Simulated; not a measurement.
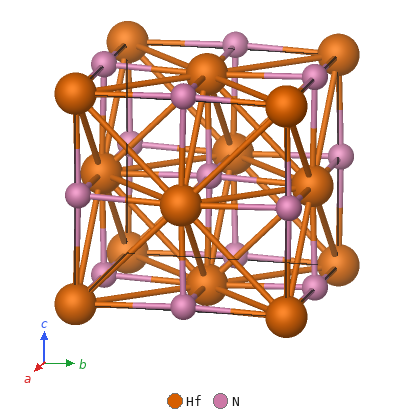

Ball-and-stick model, viewed slightly off an axis. The frame is the drawn cell (a repeat of the simulation cell); atoms at its boundary are shown with their periodic copies.

The cell measures a = 4.518 Å, b = 4.518 Å, c = 4.518 Å, α = 90.00°, β = 90.00°, γ = 90.00°.

> Work out the formula from the picture.

HfN. The cell holds 4 Hf, 4 N, counting shared atoms by their share.

> If the small displacements are ignored, what structure is it?

Strictly the space group is Cm (No. 8, within 0.01 Å). It is a distorted form of a face-centred cubic structure, space group Fm-3m (No. 225) within 0.45 Å: rock salt (NaCl type).

The structure was taken from a structure as deposited in the Crystallography Open Database. The cell was then strained or its atoms displaced on purpose. It was run through an electronic-structure code as a DFT input.

At this level of theory the cell isn't at rest (compressed, at 8 GPa and force components up to 1.2 eV/Å), so its distances can differ from those at equilibrium, the more so the softer the solid.

Time and hardware: the PBE single point behind this (2 atoms in its input) took 29 s of wall time on one thread of Intel Xeon 6975P-C (Granite Rapids), with a peak memory of 1 GiB. The host was shared with other jobs. The program was a development build.
